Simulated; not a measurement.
Geometry relaxation, with input and output: Zr₃S₂ (part 2 of 2)

The same run, continued: Zr₃S₂ (R32, 5 atoms in the cell); DFT PBE, scalar-relativistic, plane waves, PAW, no spin polarisation; cutoff 420 eV, 12×12×12 k-mesh, Gaussian smearing of 0.1 eV. The structure comes from a database or a generator, so it may or may not be a known phase.

Geometry of the input (Å; fractional positions):
```
2.9025  1.6758  3.4878
-2.9025  1.6758  3.4878
0.0000  -3.3516  3.4878
Zr 0.1613  0.8387  0.5000
Zr 0.5000  0.1613  0.8387
Zr 0.8387  0.5000  0.1613
S  0.3350  0.3350  0.3350
S  0.6650  0.6650  0.6650
```

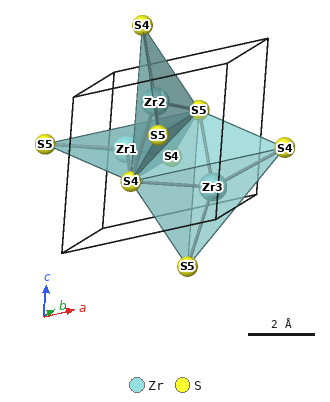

**Figure 1.** The geometry at step 2 of the log (polyhedral view of the cell of the calculation, seen slightly off an axis; polyhedra are completed across the faces of the cell; atoms are numbered from 1 in the order of the input).

### The program's output, continued
```
SCF iter   1: F=—  HF=-14361.099383 eV  |F-HF|=—  |Δ(HF+E_count)|=         —  Δρ=8.05e-5  dr2=1.24e-5  ethr=2.46e-8  ⟨swp⟩=2.1  Hψ=28444  notcnv=0
preconditioner: auto → Kerker (q_TF=auto, 2.410 Å⁻¹)  [metal: Δε(μ)=0.002 eV  Ē_g=6.574 eV  σ=0.100 eV  W_gap=0.01  n_scr=20 (ndim 8)  ℏωp=18.1 eV  f_vac=0.000  D(μ)=2.38/eV (n_scr^D=14)]
SCF iter   2: F=—  HF=-14361.099332 eV  |F-HF|=—  |Δ(HF+E_count)|=   5.11e-5  Δρ=4.77e-5  dr2=4.70e-6  ethr=2.46e-8  ⟨swp⟩=1.0  Hψ=5482  notcnv=0
SCF iter   3: F=—  HF=-14361.099330 eV  |F-HF|=—  |Δ(HF+E_count)|=   1.57e-6  Δρ=7.77e-6  dr2=1.04e-7  ethr=9.78e-9  ⟨swp⟩=2.0  Hψ=7314  notcnv=0
SCF iter   4: F=-14361.099330 eV  HF=-14361.099330 eV  |F-HF|=4.26e-10  |Δ(HF+E_count)|=   3.26e-8  Δρ=2.06e-6  dr2=3.21e-9  ethr=4.36e-11  ⟨swp⟩=8.0  Hψ=31966  notcnv=0
SCF 4 converged in 4 iterations: F = -14361.099330 eV  dr2 = 3.21e-9
relax step   4: F+E_penalty+E_count = -14361.09933007 eV  Δ(F+E_penalty+E_count) = -2.009e-5 eV  max|allowed force component| = 9.520e-4 eV/Å  Δτ_max = 0.0004 Å  P = -0.007 GPa  Ω = 101.054 Å³  energy of the carried Pulay correction = +9.598e-5 eV  (4 SCF iters, dr2 threshold 2.09e-8 eV, accepted)
Initial wavefunctions: pseudopotential atomic-orbital guess (no wavefunctions were taken with the density)
iter 1 solved again at ethr=3.11e-8 eV; its pass at ethr=3.10e-3 eV (dr2=1.49e-5 eV) is discarded
SCF iter   1: F=—  HF=-14361.099286 eV  |F-HF|=—  |Δ(HF+E_count)|=         —  Δρ=7.49e-6  dr2=1.11e-8  ethr=3.11e-8  ⟨swp⟩=3.2  Hψ=39505  notcnv=0
preconditioner: auto → Kerker (q_TF=auto, 2.410 Å⁻¹)  [metal: Δε(μ)=0.002 eV  Ē_g=6.574 eV  σ=0.100 eV  W_gap=0.01  n_scr=20 (ndim 8)  ℏωp=18.1 eV  f_vac=0.000  D(μ)=2.37/eV (n_scr^D=14)]
SCF iter   2: F=—  HF=-14361.099236 eV  |F-HF|=—  |Δ(HF+E_count)|=   4.93e-5  Δρ=3.98e-6  dr2=2.76e-9  ethr=2.32e-11  ⟨swp⟩=2.1  Hψ=9980  notcnv=0
SCF iter   3: F=—  HF=-14361.099236 eV  |F-HF|=—  |Δ(HF+E_count)|=   4.30e-9  Δρ=6.15e-7  dr2=1.80e-10  ethr=5.74e-12  ⟨swp⟩=3.0  Hψ=10132  notcnv=0
SCF iter   4: F=-14361.099236 eV  HF=-14361.099236 eV  |F-HF|=3.64e-12  |Δ(HF+E_count)|=  9.09e-11  Δρ=1.68e-7  dr2=2.32e-11  ethr=1.00e-12  ⟨swp⟩=7.0  Hψ=25585  notcnv=0
SCF 5 converged in 4 iterations: F = -14361.099236 eV  dr2 = 2.32e-11
relax step   5: F+E_penalty+E_count = -14361.09923635 eV  Δ(F+E_penalty+E_count) = +9.373e-5 eV  max|allowed force component| = 9.619e-4 eV/Å  Δτ_max = 0.0000 Å  P = -0.007 GPa  Ω = 101.054 Å³  stress off target by 1.45e-2 GPa  SCF on the basis re-selected at this cell (its energy is not comparable with the rows above)  (4 SCF iters)
basis re-selected at this cell: Δ(F+E_penalty+E_count) = +9.373e-5 eV, ΔP = -0.000 GPa vs the last step (what re-selecting the basis moved, of the pressure what is left beyond the Pulay correction that the steps carried, after the strain that the cell walked since its last selection, with what the two solves' SCF thresholds leave and, on support functions, any second-order correction that the steps lacked; it is no measure of the basis error at this ecutwfc). This SCF's stress stands 1.45e-2 GPa from its target on what of the cell is left free (relax.cell.stress_tol is 5.00e-2 GPa) and its largest allowed force component is 9.62e-4 eV/Å (relax.f_tol is 1.00e-2 eV/Å): within both
SCF converged after 4 iterations
Free energy (F): -14361.099236 eV
Harris-Foulkes:  -14361.099236 eV  (|F-HF|=3.64e-12)
Internal energy: -14361.087361 eV  (E = F + TS)
E sigma→0 (E₀):  -14361.093299 eV
Entropy (-TS):   -0.011875 eV (-2.375 meV/atom)
Fermi energy:    12.884494 eV
--- Per-component energies (eV) ---
  E_band       = -290.275694
  E_kinetic    = 1220.441817
  E_local      = -2248.112840  (includes V_loc(G=0)·N_el)
  E_nonlocal   = 295.351267
  E_hartree    = 722.796094
  E_xc         = -682.666380
  E_vxc        = -752.605233  (∫ρ·V_xc dr)
  E_paw        = -10062.781850  (= ΣΔE_a)
  E_vpaw       = -250.942976  (= ΣTr[D̂ρ^β])
  E_aug_tail   = 0.000078  (compensation charges beyond the density's cutoff)
  E_ewald      = -3606.115548
  E_smearing   = -0.011875  (= −TS)
  E_closure    = 0.000000  (closes the sum)
  Σ components = -14361.099236   (vs F -14361.099236, Δ=0.00e0)
--- Forces (eV/Å), atoms counted from 1 ---
  atom   1  Zr    -0.00084117     0.00000000    -0.00000000
  atom   2  Zr     0.00042058    -0.00072847     0.00000000
  atom   3  Zr     0.00042058     0.00072847     0.00000000
  atom   4  S     -0.00000000    -0.00000000     0.00096189
  atom   5  S      0.00000000    -0.00000000    -0.00096189
  max |Σ_I F_I| component: 3.45e-16 eV/Å
--- Stress (GPa, compression-positive) ---
       -0.003272      -0.000000       0.000000
       -0.000000      -0.003272      -0.000000
        0.000000      -0.000000      -0.014520
  P = ⅓ Tr σ = -0.0070 GPa (-0.070 kbar)
--- Band table (eV; the first three rows and the last of 189) ---
  k-point 0: bands = ["-36.2067", "-36.1259", "-36.1259", "-14.3763", "-14.3763", "-14.3697", "-14.3610", "-14.2986", "-14.2986", "-14.2259", "-13.9628", "-13.9628", "-2.1251", "-0.9092", "6.9276", "6.9276", "7.2558", "8.6124", "8.7985", "8.7985", "10.2808", "11.0573", "12.9910", "12.9910", "13.5831", "13.5831", "14.9075", "15.6537", "15.6537"]
  k-point 1: bands = ["-36.2052", "-36.1280", "-36.1251", "-14.4054", "-14.3886", "-14.3752", "-14.3470", "-14.2863", "-14.2718", "-14.2200", "-13.9757", "-13.9655", "-2.0945", "-0.9172", "6.8372", "7.0211", "7.2844", "8.5212", "8.7015", "8.8620", "10.3695", "11.1374", "12.8987", "12.9718", "13.4345", "13.6895", "14.7689", "15.5702", "15.7373"]
  k-point 2: bands = ["-36.2008", "-36.1320", "-36.1255", "-14.4316", "-14.4174", "-14.3900", "-14.3286", "-14.2687", "-14.2293", "-14.1940", "-14.0121", "-13.9733", "-2.0067", "-0.9428", "6.7961", "7.0830", "7.3262", "8.3137", "8.6120", "8.8900", "10.5855", "11.3348", "12.7227", "12.8662", "13.2285", "13.8083", "14.4962", "15.3656", "15.7355"]
  k-point 188: bands = ["-36.1864", "-36.1349", "-36.1349", "-14.6340", "-14.4131", "-14.3382", "-14.3382", "-14.3172", "-14.2236", "-14.2236", "-13.9394", "-13.9394", "-1.0158", "-0.8004", "5.8324", "7.0713", "7.0713", "7.8961", "8.5536", "8.5536", "12.1012", "12.5078", "12.7097", "12.7097", "13.2191", "13.2191", "13.9678", "13.9678", "15.0983"]
--- Relaxed structure (4 steps of the walk, 3 accepted, 1 SCFs on fresh bases) ---
  F+E_penalty+E_count = -14361.09923635 eV   max|allowed force component| = 9.619e-4 eV/Å   (the final SCF, on the basis selected at the relaxed cell)
  cell:  # Å, volume = 101.0544 Å³
    - [2.8951205757319998, 1.6714986437352943, 3.4804180565395644]
    - [-2.8951205757319998, 1.6714986437352943, 3.4804180565395644]
    - [4.7953739463573264e-35, -3.3429972874705887, 3.4804180565395644]
  atoms:
    - { symbol: Zr, position: [0.1620778882576172, 0.8379221117423827, 0.5] }
    - { symbol: Zr, position: [0.5, 0.16207788825761715, 0.8379221117423828] }
    - { symbol: Zr, position: [0.8379221117423828, 0.5000000000000001, 0.1620778882576171] }
    - { symbol: S, position: [0.3347879768616066, 0.3347879768616066, 0.3347879768616066] }
    - { symbol: S, position: [0.6652120231383933, 0.6652120231383933, 0.6652120231383933] }
```

### Trajectory as extended XYZ (Å, eV, eV/Å), 5 frames, from step=1 to step=5
```
5
Lattice="2.9025 1.6758 3.4878 -2.9025 1.6758 3.4878 0.0000 -3.3516 3.4878" Properties=species:S:1:pos:R:3:forces:R:3 step=1 energy=-14361.09666 pressure_GPa=-0.92
Zr   -1.9663    0.0000    5.2317    0.0676   0.0000   0.0000
Zr    0.9832   -1.7029    5.2317   -0.0338   0.0585   0.0000
Zr    0.9832    1.7029    5.2317   -0.0338  -0.0585   0.0000
S     0.0000    0.0000    3.5050    0.0000   0.0000   0.0112
S     0.0000    0.0000    6.9583    0.0000   0.0000  -0.0112
5
Lattice="2.8815 1.6636 3.4870 -2.8815 1.6636 3.4870 0.0000 -3.3272 3.4870" Properties=species:S:1:pos:R:3:forces:R:3 step=2 energy=-14361.09518 pressure_GPa=0.97 accepted=F
Zr   -1.9407    0.0000    5.2305   -0.0977   0.0000   0.0000
Zr    0.9703   -1.6807    5.2305    0.0489  -0.0846   0.0000
Zr    0.9703    1.6807    5.2305    0.0489   0.0846   0.0000
S     0.0000    0.0000    3.4980    0.0000   0.0000  -0.0028
S     0.0000    0.0000    6.9629    0.0000   0.0000   0.0028
5
Lattice="2.8946 1.6712 3.4822 -2.8946 1.6712 3.4822 0.0000 -3.3424 3.4822" Properties=species:S:1:pos:R:3:forces:R:3 step=3 energy=-14361.09931 pressure_GPa=-0.04
Zr   -1.9567    0.0000    5.2233    0.0036   0.0000   0.0000
Zr    0.9784   -1.6946    5.2233   -0.0018   0.0032   0.0000
Zr    0.9784    1.6946    5.2233   -0.0018  -0.0032   0.0000
S     0.0000    0.0000    3.4975    0.0000   0.0000   0.0033
S     0.0000    0.0000    6.9492    0.0000   0.0000  -0.0033
5
Lattice="2.8951 1.6715 3.4804 -2.8951 1.6715 3.4804 0.0000 -3.3430 3.4804" Properties=species:S:1:pos:R:3:forces:R:3 step=4 energy=-14361.09933 pressure_GPa=-0.01
Zr   -1.9567    0.0000    5.2206   -0.0008   0.0000   0.0000
Zr    0.9783   -1.6945    5.2206    0.0004  -0.0007   0.0000
Zr    0.9783    1.6945    5.2206    0.0004   0.0007   0.0000
S     0.0000    0.0000    3.4956    0.0000   0.0000   0.0010
S     0.0000    0.0000    6.9456    0.0000   0.0000  -0.0010
5
Lattice="2.8951 1.6715 3.4804 -2.8951 1.6715 3.4804 0.0000 -3.3430 3.4804" Properties=species:S:1:pos:R:3:forces:R:3 step=5 energy=-14361.09924 pressure_GPa=-0.01
Zr   -1.9567    0.0000    5.2206   -0.0008   0.0000   0.0000
Zr    0.9783   -1.6945    5.2206    0.0004  -0.0007   0.0000
Zr    0.9783    1.6945    5.2206    0.0004   0.0007   0.0000
S     0.0000    0.0000    3.4956    0.0000   0.0000   0.0010
S     0.0000    0.0000    6.9456    0.0000   0.0000  -0.0010
```

### Results in brief

- outcome: converged
- space group (tolerance 0.01 Å): R32 (155)
- electrons treated: 48
- free energy: −14361.0992 eV
- Fermi energy: 12.884 eV
- gap on the k-point mesh: none (metallic)
- pressure: −0.01 GPa
- final volume: 101.05 Å³
- largest force (length of the vector) at the end: 0.001 eV/Å
- final cell: a = 4.826 Å, b = 4.826 Å, c = 4.826 Å, α = 73.73°, β = 73.73°, γ = 73.73°
- hardware: 1 thread of Intel Xeon @ 2.70GHz, 189 GiB of memory available, shared host
- wall time: 3.9 min
- peak memory: 0.73 GiB
